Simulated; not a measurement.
System: rocksalt RbH, space group Fm-3m, 2 atoms in the primitive cell.

```
Rb H
1.0
     0.00000    3.01850    3.01850
     3.01850    0.00000    3.01850
     3.01850    3.01850    0.00000
Rb H
1 1
Direct
  0.00000 0.00000 0.00000
  0.50000 0.50000 0.50000
```

Computed with an electronic-structure code: LDA, built-in PAW, no spin polarisation, no spin-orbit coupling, 8×8×8 k mesh, 420 eV cutoff, Fermi-Dirac smearing of 0.05 eV.

What will the band structure and density of states look like? The path is Γ–X–W–K–Γ–L–U–W–L–K|U–X.

The bands leave a gap. The gap along this path is 2.54 eV and direct: both edges lie at L. The top valence level at L is a single band, not degenerate (spin aside). The top valence band spans 2.0 eV and the lowest conduction band 4.0 eV. The direct gaps are 5.01 eV at W, 4.52 eV at K and 2.54 eV at L.

The PAW data sets were made with another functional. LDA, GGA and most meta-GGA functionals understate gaps.

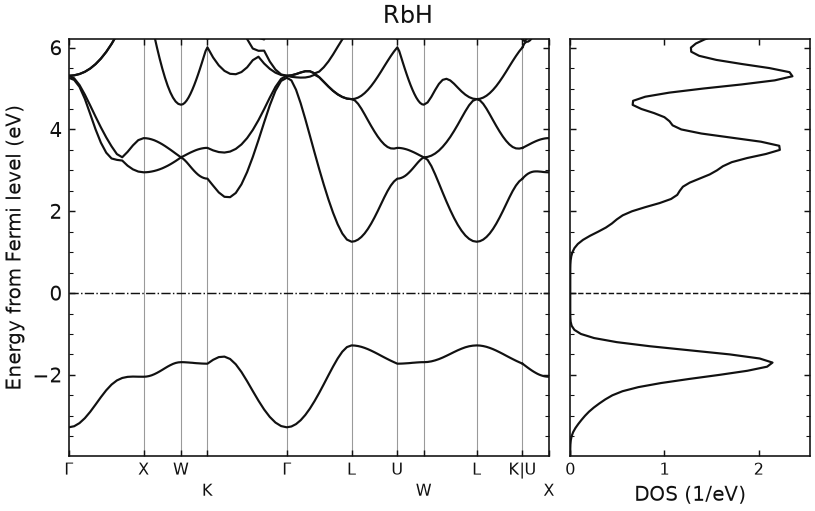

Band structure and density of states. Energies are counted from the Fermi level. The DOS curve is built from the levels of the k mesh with Gaussians 0.55 eV wide, which also blur the band edges; ripples of that width can come from the mesh.

Timing: a run of the LDA band structure behind this (2 atoms in its input) needed 4.1 s (wall time) on one thread of Intel Xeon at 2.3 GHz, with a peak memory of 0.33 GiB. The command was `dft run input.yaml --threads 1 --pin off --max-ram 3584MiB --backend cpu --events-out ev --progress --plain --runs-dir out`. The host was shared, and the program was a development build.
